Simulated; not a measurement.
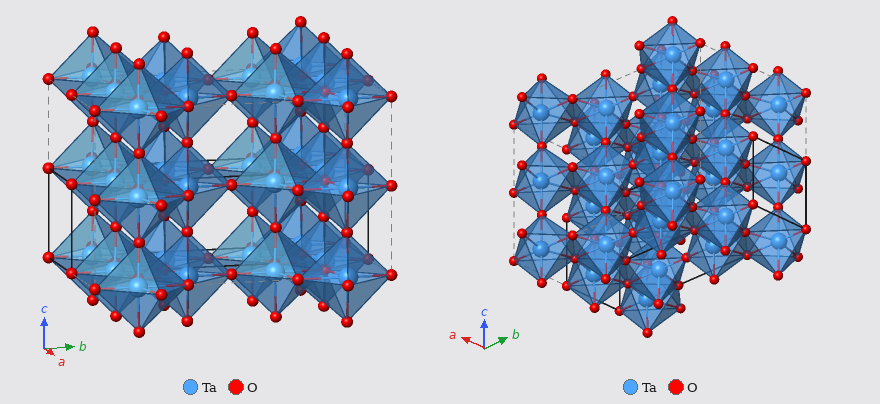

Polyhedra are drawn about Ta (bonds: O–Ta below 2.5 Å); other atoms are plain spheres. Two views of the same piece.

Ta₂O₅ (space group Cmmm, No. 65): the input geometry of an electronic-structure calculation (not necessarily at equilibrium).

Q: What figure surrounds each Ta atom, and what does it share with the other drawn polyhedra?

A: Ta: TaO6 octahedron, sharing corners with five neighbours and edges with two neighbours.

Q: What is the connectivity of the polyhedra: isolated, groups, chains, layers or framework?

A: They form a three-dimensional framework of corner- and edge-sharing octahedra.

Q: How far apart are the centres of linked polyhedra?

A: Centre to centre across a shared corner: 3.80 to 3.86 Å; across a shared edge: 3.33 Å.

Timing: the r2SCAN dynamics run behind this (28 atoms in its input) was stopped at its time limit after 7.6 min of wall time on 4 threads of Arm Neoverse N1, with a peak memory of 2.5 GiB. The host was shared with other jobs. The program was a development build.
